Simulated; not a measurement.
A series of calculations on Zn$_{16}$Se$_{16}$O

Part 1: Relaxation

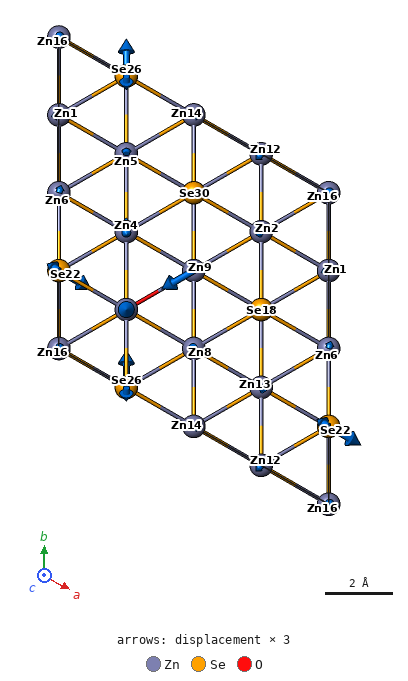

This is a relaxation of a defect cell of composition Zn16Se16O. The starting structure is drawn; blue arrows show the displacements, 3 times their true length.

The picture is a ball-and-stick view of the cell of the calculation (origin shifted), seen along the c axis.

Case: O interstitial, charge +0, atoms relaxed at the host's cell.

All numbers below come from DFT PBE, scalar-relativistic, plane waves, PAW.

Input
```yaml
crystal:
  lattice:
    - [-5.7317611754, 5.7317611754, -5.7317611754]
    - [5.7317611754, -5.7317611754, -5.7317611754]
    - [-5.7317611754, -5.7317611754, 5.7317611754]
  atoms:
    - { symbol: Zn, position: [0.5, 0.25, 0.25] }
    - { symbol: Zn, position: [0.25, 0.25, 0.5] }
    - { symbol: Zn, position: [0.0, 0.25, 0.75] }
    - { symbol: Zn, position: [0.75, 0.0, 0.25] }
    - { symbol: Zn, position: [0.75, 0.25, 0.0] }
    - { symbol: Zn, position: [0.5, 0.0, 0.5] }
    - { symbol: Zn, position: [0.25, 0.0, 0.75] }
    - { symbol: Zn, position: [0.0, 0.75, 0.25] }
    - { symbol: Zn, position: [1.0, 1.0, 1.0] }
    - { symbol: Zn, position: [0.75, 0.75, 0.5] }
    - { symbol: Zn, position: [0.5, 0.75, 0.75] }
    - { symbol: Zn, position: [0.25, 0.5, 0.25] }
    - { symbol: Zn, position: [0.25, 0.75, 0.0] }
    - { symbol: Zn, position: [0.0, 0.5, 0.5] }
    - { symbol: Zn, position: [0.75, 0.5, 0.75] }
    - { symbol: Zn, position: [0.5, 0.5, 0.0] }
    - { symbol: Se, position: [0.5, 0.0, 0.25] }
    - { symbol: Se, position: [0.25, 0.0, 0.5] }
    - { symbol: Se, position: [0.0, 0.0, 0.75] }
    - { symbol: Se, position: [0.75, 0.75, 0.25] }
    - { symbol: Se, position: [0.75, 0.0, 0.0] }
    - { symbol: Se, position: [0.5, 0.75, 0.5] }
    - { symbol: Se, position: [0.25, 0.75, 0.75] }
    - { symbol: Se, position: [0.0, 0.5, 0.25] }
    - { symbol: Se, position: [0.0, 0.75, 0.0] }
    - { symbol: Se, position: [0.75, 0.5, 0.5] }
    - { symbol: Se, position: [0.5, 0.5, 0.75] }
    - { symbol: Se, position: [0.25, 0.25, 0.25] }
    - { symbol: Se, position: [0.25, 0.5, 0.0] }
    - { symbol: Se, position: [0.0, 0.25, 0.5] }
    - { symbol: Se, position: [0.75, 0.25, 0.75] }
    - { symbol: Se, position: [0.5, 0.25, 0.0] }
    - { symbol: O, position: [0.75, 0.75, 0.75] }
  host:
    lattice:
      - [0.0, 2.8658805877, 2.8658805877]
      - [2.8658805877, 0.0, 2.8658805877]
      - [2.8658805877, 2.8658805877, 0.0]
    atoms:
      - { symbol: Zn, position: [0.0, 0.0, 0.0] }
      - { symbol: Se, position: [0.75, 0.75, 0.75] }
basis:
  ecutwfc: 420
  xc_grid: 2
kpoints:
  mp_grid: { grid: [2, 2, 2], shift: [0.5, 0.5, 0.5] }
hamiltonian:
  xc: pbe
scf:
  occupations: { method: gaussian, width: 0.01 }
output:
  forces: true
  stress: false
  eigenvalues: true
  charged_corrections:
    defect_position: [0.75, 0.75, 0.75]
    epsilon: [[10.789, 0.0, 0.0], [0.0, 10.789, 0.0], [0.0, 0.0, 10.789]]
  write_density: true
  write_potential: true
  elf: true
  volumetric_format: npy
relax:
  adjacent_minimum: "off"
  f_tol: 0.025
  max_steps: 45
```

Run as
```bash
dft run input.yaml --threads 4 --pin off --max-ram 10240MiB --backend cpu --events-out ev --progress --plain --runs-dir out
```

Q: Describe the change and its energy.

A: The energy falls by 0.964 eV per cell of the calculation in 4 accepted moves (5 points after the start). The largest force component goes from 0.54 to 0.021 eV/Å. The line search rejected the trial step at point 3 of the run, counted from 0. The largest moves, 0.40 Å, are those of Zn9, Zn10, Zn11 and Zn15. Zn9 goes along [−1 −1 −1]. Largest moves by element: Zn 0.40 Å, Se 0.17 Å. O stays in place. The lattice vectors keep their values. Among the contacts that change: Zn10–O33 2.482 → 2.080 Å, Zn10–Se20 2.482 → 2.765 Å, Zn10–Se19 2.482 → 2.504 Å, Zn12–Se22 2.482 → 2.466 Å. Bond angles that change, for instance: Zn11–Se27–Zn15 109.5° → 85.4°, Se21–Zn11–Se23 109.5° → 97.5°, Se21–Zn11–Se22 109.5° → 118.3°.

Part 2: Relaxation

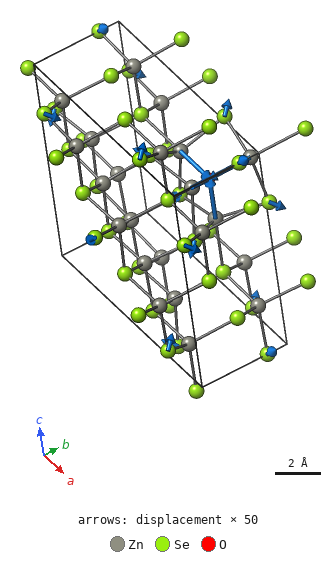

This is a relaxation of a defect cell of composition Zn16Se16O (cell charge −2). The starting structure is drawn; blue arrows show the displacements, 50 times their true length.

A ball-and-stick model of the cell of the calculation, seen slightly off an axis.

Case: O interstitial, charge -2, atoms relaxed at the host's cell.

Computed with an electronic-structure code, DFT PBE, scalar-relativistic, plane waves, PAW.

The input:
```yaml
crystal:
  lattice:
    - [-5.7317611754, 5.7317611754, -5.7317611754]
    - [5.7317611754, -5.7317611754, -5.7317611754]
    - [-5.7317611754, -5.7317611754, 5.7317611754]
  atoms:
    - { symbol: Zn, position: [0.4908914007, 0.2437289865, 0.2437289865] }
    - { symbol: Zn, position: [0.2437289865, 0.2437289865, 0.4908914007] }
    - { symbol: Zn, position: [-0.0028375858, 0.2562710135, 0.75] }
    - { symbol: Zn, position: [0.75, -0.0028375858, 0.2562710135] }
    - { symbol: Zn, position: [0.75, 0.2562710135, -0.0028375858] }
    - { symbol: Zn, position: [0.5028375858, 0.0091085993, 0.5028375858] }
    - { symbol: Zn, position: [0.2562710135, -0.0028375858, 0.75] }
    - { symbol: Zn, position: [-0.0028375858, 0.75, 0.2562710135] }
    - { symbol: Zn, position: [0.9579369001, 0.9579369001, 0.9579369001] }
    - { symbol: Zn, position: [0.75, 0.75, 0.5420630999] }
    - { symbol: Zn, position: [0.5420630999, 0.75, 0.75] }
    - { symbol: Zn, position: [0.2437289865, 0.4908914007, 0.2437289865] }
    - { symbol: Zn, position: [0.2562710135, 0.75, -0.0028375858] }
    - { symbol: Zn, position: [0.0091085993, 0.5028375858, 0.5028375858] }
    - { symbol: Zn, position: [0.75, 0.5420630999, 0.75] }
    - { symbol: Zn, position: [0.5028375858, 0.5028375858, 0.0091085993] }
    - { symbol: Se, position: [0.5, 0.0, 0.25] }
    - { symbol: Se, position: [0.25, 0.0, 0.5] }
    - { symbol: Se, position: [0.0155938452, 0.0155938452, 0.75] }
    - { symbol: Se, position: [0.75, 0.75, 0.2621261232] }
    - { symbol: Se, position: [0.75, 0.0155938452, 0.0155938452] }
    - { symbol: Se, position: [0.4844061548, 0.75, 0.4844061548] }
    - { symbol: Se, position: [0.2621261232, 0.75, 0.75] }
    - { symbol: Se, position: [0.0, 0.5, 0.25] }
    - { symbol: Se, position: [0.0155938452, 0.75, 0.0155938452] }
    - { symbol: Se, position: [0.75, 0.4844061548, 0.4844061548] }
    - { symbol: Se, position: [0.4844061548, 0.4844061548, 0.75] }
    - { symbol: Se, position: [0.2378738768, 0.2378738768, 0.2378738768] }
    - { symbol: Se, position: [0.25, 0.5, 0.0] }
    - { symbol: Se, position: [0.0, 0.25, 0.5] }
    - { symbol: Se, position: [0.75, 0.2621261232, 0.75] }
    - { symbol: Se, position: [0.5, 0.25, 0.0] }
    - { symbol: O, position: [0.75, 0.75, 0.75] }
  host:
    lattice:
      - [0.0, 2.8658805877, 2.8658805877]
      - [2.8658805877, 0.0, 2.8658805877]
      - [2.8658805877, 2.8658805877, 0.0]
    atoms:
      - { symbol: Zn, position: [0.0, 0.0, 0.0] }
      - { symbol: Se, position: [0.75, 0.75, 0.75] }
total_charge: -2
basis:
  ecutwfc: 420
  xc_grid: 2
kpoints:
  mp_grid: { grid: [2, 2, 2], shift: [0.5, 0.5, 0.5] }
hamiltonian:
  xc: pbe
scf:
  occupations: { method: gaussian, width: 0.01 }
output:
  forces: true
  stress: false
  eigenvalues: true
  charged_corrections:
    defect_position: [0.75, 0.75, 0.75]
    epsilon: [[10.789, 0.0, 0.0], [0.0, 10.789, 0.0], [0.0, 0.0, 10.789]]
  write_density: true
  write_potential: true
  elf: true
  volumetric_format: npy
relax:
  adjacent_minimum: "off"
  f_tol: 0.025
  max_steps: 45
```

Launched with:
```bash
dft run input.yaml --threads 4 --pin off --max-ram 10240MiB --backend cpu --events-out ev --progress --plain --runs-dir out
```

**Which element moves most?**

Zinc: up to 0.044 Å, against 0.018 Å for selenium.

**What did the optimiser do to the structure, and how much energy did it gain?**

Over 2 accepted moves (3 points after the start) the energy falls by 46.6 meV per cell of the calculation. Largest force component: 0.22 eV/Å at the start, 0.011 eV/Å at the end. 1 step only repeated the SCF at the same geometry. The largest moves, 0.044 Å, are those of Zn9, Zn10, Zn11 and Zn15. Zn9 goes along [−1 −1 −1]. By element the largest moves are Zn 0.044 Å, Se 0.018 Å. O stays in place. The lattice vectors keep their values. Some distances before and after: Zn10–Se20 2.779 → 2.825 Å, Zn10–O33 2.064 → 2.021 Å, Zn12–Se22 2.456 → 2.442 Å, Zn10–Se19 2.505 → 2.513 Å. Among the angles between lasting bonds that change: Zn11–Se27–Zn15 84.6° → 82.1°.

Limits of the set-up: the cell is charged, on a uniform background, and energies carry no finite-size correction.

Part 3: Defect

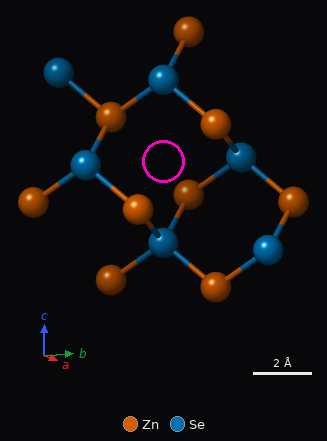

Perfect ZnSe. A ball-and-stick model of the atoms within 6.0 Å of one point, in a slice 4.2 Å thick across the line of sight, seen slightly off an axis.

All numbers below come from DFT PBE, scalar-relativistic, plane waves, PAW. Set-up: plane-wave cutoff 420 eV; k-point mesh 2 × 2 × 2; occupations gaussian; smearing width 0.01 eV; mesh shifted by (0.5, 0.5, 0.5); collinear spin. The cell is small and the k-mesh coarse, so the numbers are rough. A uniform background neutralises the charged cell. The axes drawn are those of the host's conventional cell.

An extra oxygen atom is put between the host's atoms (an interstitial) at the ringed place, in charge state −1. The supercell has 32 sites, and the atoms are relaxed at the host's cell.

### Predict the relaxed surroundings of the defect.

The O atom starts with 4 Zn at 2.48 Å, 6 Se at 2.87 Å around its place and ends with 4 Zn at 2.06 Å. Of the host's atoms, a zinc atom moves furthest from its site, by 0.42 Å.

The relaxed defect, seen from the same direction:

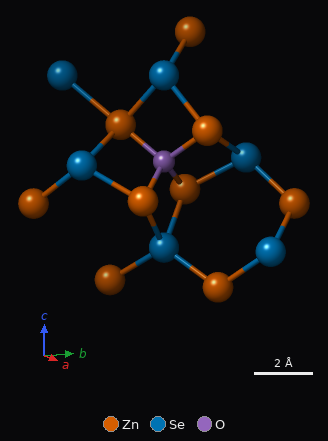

Wall-clock times, where recorded: PBE single point (32 atoms), 12 s on 4 threads of Intel Xeon Platinum 8488C (Sapphire Rapids); PBE relaxation (3 runs, 33 atoms), 51 s to 2.4 min each on 4 threads of Intel Xeon at 2.6 GHz (Ice Lake). The times give a sense of scale, and aren't a controlled comparison. The machines were shared, so the times are rough. The program was a development build.
